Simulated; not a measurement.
**Energy of ZnS along a shift of atoms along one path**

System: ZnS (Pmn2₁, 4 atoms in the cell).
Method: DFT PBE, scalar-relativistic, plane waves, PAW, no spin polarisation.

The 7 runs differ only in the geometry, by a shift of atoms along one path in a fixed cell. The shift s is measured from run 4: Zn1 moves along the Cartesian direction (0.00, 0.71, 0.71), and Zn2, S3 and S4 with it in fixed proportion. The structure derives from an entry of the Crystallography Open Database.

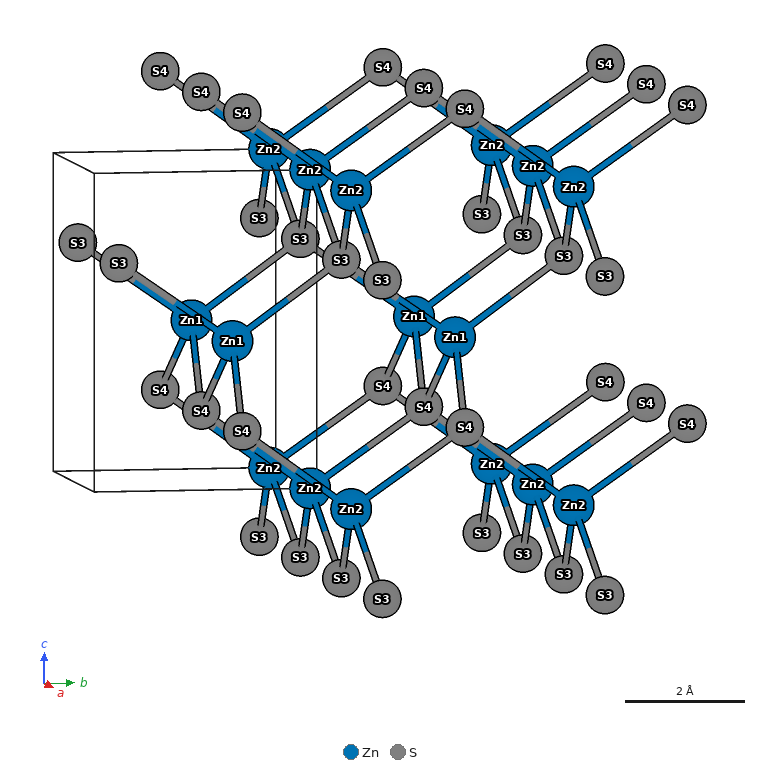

Figure 1. The structure of run 4 (ball-and-stick view of the cell of the calculation, set on other vectors, repeated 2 × 2 × 1, seen at an oblique angle; bonded neighbours outside the cell are drawn too; atoms are numbered from 1 in the order of the input). An atom can appear more than once, as a periodic image.

## Input of run 4
```yaml
crystal:
  lattice:
    - [0.0, -2.70465, -2.70465]
    - [0.0, 2.70465, -2.70465]
    - [5.4093, 0.0, 0.0]
  atoms:
    - { symbol: Zn, position: [0.5294121283, 0.5, 0.5] }
    - { symbol: Zn, position: [-0.0294121283, 0.0, 0.0] }
    - { symbol: S, position: [0.0186619001, 0.5, 0.25] }
    - { symbol: S, position: [0.4813380999, 0.0, 0.75] }
basis:
  ecutwfc: 420
kpoints:
  mp_grid: { grid: [8, 8, 6] }
hamiltonian:
  xc: pbe
scf:
  occupations: { method: gaussian, width: 0.05 }
output:
  forces: true
  stress: true
  eigenvalues: true
```

Command:
```bash
dft run input.yaml --threads 2 --pin off --max-ram 5120MiB --backend cpu --events-out ev --progress --plain --runs-dir out
```

Run 2 differs from it as follows:
```diff
-    - { symbol: Zn, position: [0.5294121283, 0.5, 0.5] }
-    - { symbol: Zn, position: [-0.0294121283, 0.0, 0.0] }
-    - { symbol: S, position: [0.0186619001, 0.5, 0.25] }
-    - { symbol: S, position: [0.4813380999, 0.0, 0.75] }
+    - { symbol: Zn, position: [0.5588242567, 0.5, 0.5] }
+    - { symbol: Zn, position: [-0.0588242567, 0.0, 0.0] }
+    - { symbol: S, position: [0.0373238001, 0.5, 0.25] }
+    - { symbol: S, position: [0.4626761999, 0.0, 0.75] }
```

## Results, with one run withheld

| run | shift s of Zn1 (Å) | free energy per atom, from the lowest run given (meV) | pressure (GPa) | gap on the mesh (eV) | force along the path (eV/Å) |
| --- | --- | --- | --- | --- | --- |
| 1 | −0.1500 | 41.37 | 0.77 | 1.92 | 1.373 |
| 2 | −0.1125 | ? | ? | ? | ? |
| 3 | −0.0750 | 19.96 | 1.04 | 2.00 | 0.921 |
| 4 | 0.0000 | 6.48 | 1.25 | 2.06 | 0.526 |
| 5 | 0.0375 | 2.41 | 1.32 | 2.08 | 0.344 |
| 6 | 0.0750 | 0.00 | 1.36 | 2.09 | 0.170 |
| 7 | 0.2625 | 12.30 | 1.16 | 2.04 | −0.717 |

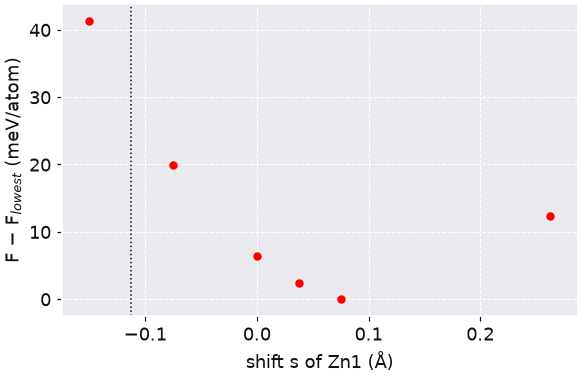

Figure 2. Free energy per atom of the runs given; the dotted line marks run 2.

What should run 2 give?

A cubic polynomial in the coordinate, fitted to the 6 runs given, misses them by at most 0.06 meV per atom. With x = s − 0.0250, it reads F = 3.5258 − 100.22 x + 626.42 x² − 205.99 x³ (meV per atom). At run 2 it gives 29.68 meV per atom, and the run itself gives 29.61. The slope of the fit gives a force −dF/ds of 1.137 eV/Å along the path (summed over the atoms that move), and the printed forces give 1.139 eV/Å. The fit has its minimum at s = 0.1084 Å. The gap on the mesh lies between 1.92 eV (run 1) and 2.09 eV (run 6); run 2 has 1.96 eV. These are gaps of this functional on this mesh, which can miss the band edges; they aren't the measured gap.

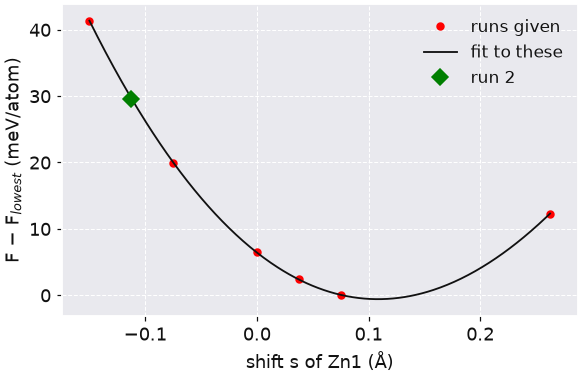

Figure 3. The fit and the withheld run.

## Output, shortened to warnings, some set-up lines, iterations and results (run 2)
```
Basis set: ecut = 420 eV, 1523 PW (Γ), exchange–correlation on 54×54×80 points (8 copies of the dense FFT grid, shifted against one another)
Symmetry: 4 space group operations
k-points: 100 of 384 (time reversal used)
Initial density: superposition of atomic densities (neutral atoms: chi_scale 0, normalization atom), corrected by the library's trained network
[...]
SCF iter   1: F=—  HF=-8445.339997 eV  |F-HF|=—  |Δ(HF+E_count)|=         —  Δρ=7.42e-4  dr2=5.05e-4  ethr=1.77e-3  ⟨swp⟩=5.5  Hψ=10077  notcnv=0
SCF iter   2: F=—  HF=-8445.340609 eV  |F-HF|=—  |Δ(HF+E_count)|=   6.13e-4  Δρ=5.68e-4  dr2=2.19e-4  ethr=1.40e-6  ⟨swp⟩=2.7  Hψ=5406  notcnv=0
SCF iter   3: F=—  HF=-8445.340713 eV  |F-HF|=—  |Δ(HF+E_count)|=   1.04e-4  Δρ=3.94e-4  dr2=6.38e-5  ethr=6.09e-7  ⟨swp⟩=2.0  Hψ=3961  notcnv=0
SCF iter   4: F=—  HF=-8445.340673 eV  |F-HF|=—  |Δ(HF+E_count)|=   4.04e-5  Δρ=9.89e-5  dr2=6.75e-6  ethr=1.77e-7  ⟨swp⟩=2.0  Hψ=3798  notcnv=0
SCF iter   5: F=—  HF=-8445.340730 eV  |F-HF|=—  |Δ(HF+E_count)|=   5.68e-5  Δρ=3.74e-5  dr2=1.17e-6  ethr=1.88e-8  ⟨swp⟩=2.0  Hψ=3090  notcnv=0
SCF iter   6: F=—  HF=-8445.340731 eV  |F-HF|=—  |Δ(HF+E_count)|=   1.13e-6  Δρ=1.03e-5  dr2=1.03e-7  ethr=3.24e-9  ⟨swp⟩=2.4  Hψ=3630  notcnv=0
SCF iter   7: F=-8445.340731 eV  HF=-8445.340731 eV  |F-HF|=8.19e-9  |Δ(HF+E_count)|=   1.30e-7  Δρ=1.89e-6  dr2=4.10e-9  ethr=2.78e-10  ⟨swp⟩=4.6  Hψ=8746  notcnv=0
SCF 1 converged in 7 iterations: F = -8445.340731 eV  dr2 = 4.10e-9
SCF converged after 7 iterations
Free energy (F): -8445.340731 eV
Harris-Foulkes:  -8445.340731 eV  (|F-HF|=8.19e-9)
Internal energy: -8445.340731 eV  (E = F + TS)
E sigma→0 (E₀):  -8445.340731 eV
Fermi energy:    6.795130 eV
--- Per-component energies (eV) ---
  E_band       = 9.639086
  E_kinetic    = 476.031394
  E_local      = -4077.666325  (includes V_loc(G=0)·N_el)
  E_nonlocal   = 1285.680804
  E_hartree    = 1704.635257
  E_xc         = -468.482185
  E_vxc        = -278.674181  (∫ρ·V_xc dr)
  E_paw        = -4857.217802  (= ΣΔE_a)
  E_vpaw       = -805.003271  (= ΣTr[D̂ρ^β])
  E_aug_tail   = -0.000712  (compensation charges beyond the density's cutoff)
  E_ewald      = -2508.321163
  E_smearing   = -0.000000  (= −TS)
  E_closure    = 0.000000  (closes the sum)
  Σ components = -8445.340731   (vs F -8445.340731, Δ=0.00e0)
--- Forces (eV/Å), atoms counted from 1 ---
  atom   1  Zn     0.20118398     0.33041690     0.33041690
  atom   2  Zn     0.20118398    -0.33041690    -0.33041690
  atom   3  S     -0.20118402     0.11400023     0.11400023
  atom   4  S     -0.20118402    -0.11400023    -0.11400023
  max |Σ_I F_I| component: 8.22e-8 eV/Å
--- Stress (GPa, compression-positive) ---
        1.190028       0.000000       0.000000
        0.000000       0.778062       0.646838
        0.000000       0.646838       0.778062
  P = ⅓ Tr σ = 0.9154 GPa (9.154 kbar)
```

Cost: 7 timed runs behind this (PBE single point; inputs of 4 atoms) took 8.5 to 9.9 s of wall time each (median 9 s), on 2 threads of Arm Neoverse V1. The hosts were shared, and the program was a development build.
